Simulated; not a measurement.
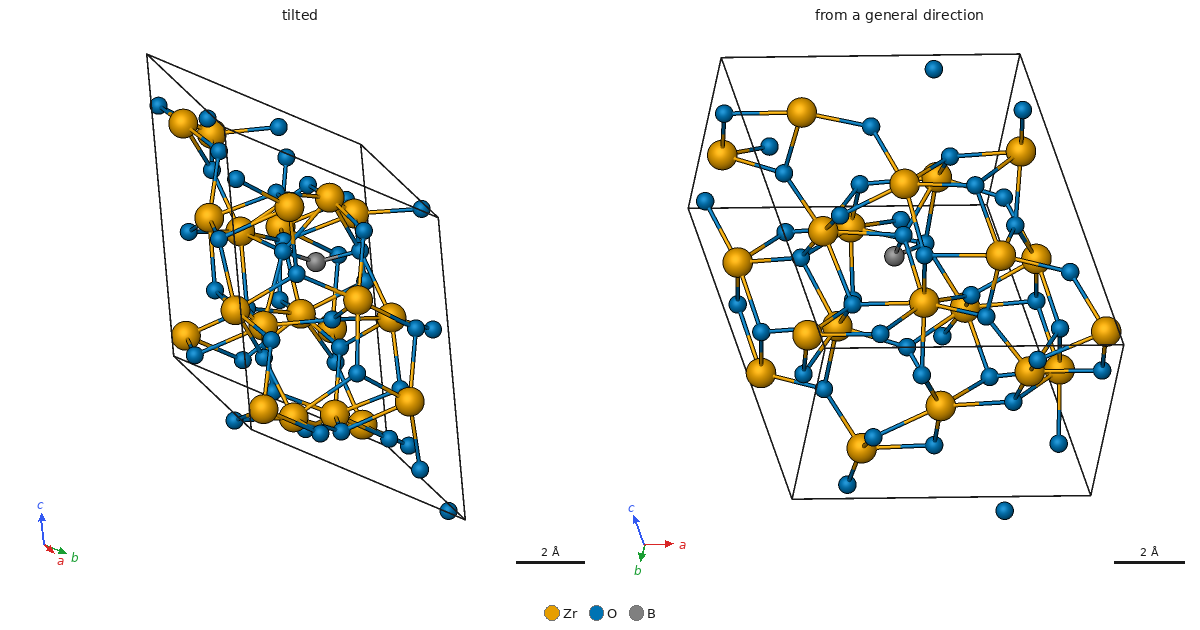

Shown here is a ball-and-stick view of the crystal, taken slightly off an axis and from a general direction. The supercell is outlined; an atom on or near a face, edge or corner is repeated at each equivalent position. The host is ZrO$_{2}$, in a cell of 48 sites, and the cell carries a charge of +1.

Identify the point defect.

An interstitial boron atom. It is bonded to two O in a bent arrangement at about 1.4 Å. Some metal-metal contacts may not be counted.

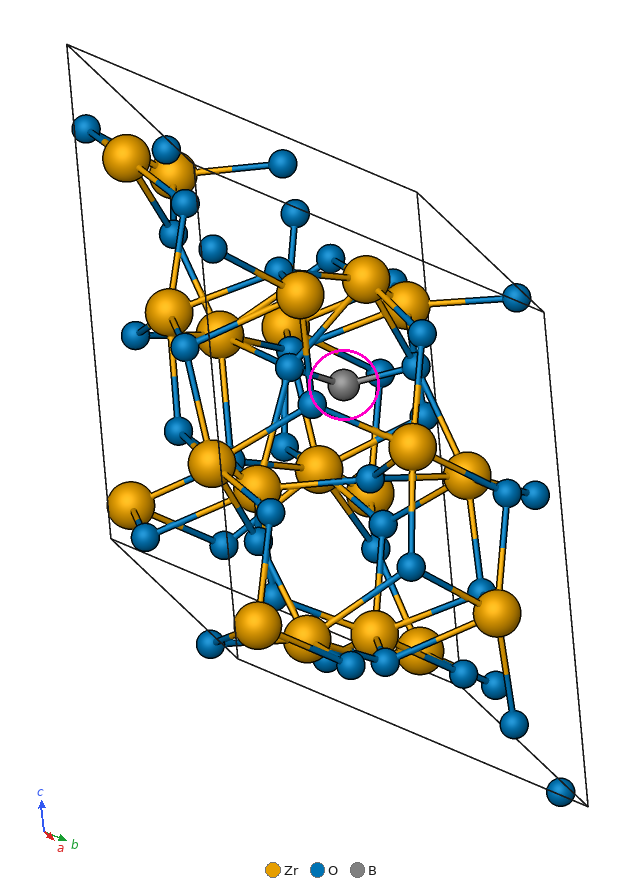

The same cell with a ring at the defect's site.

The atoms were relaxed in the host's cell with the program, DFT PBE, scalar-relativistic, plane waves, PAW.

The PBE relaxation behind this (49 atoms in its input) took 4.4 min of wall time on 4 threads of Arm Neoverse V2, with a peak memory of 2.7 GiB. The machine was shared, and the program was a development build.
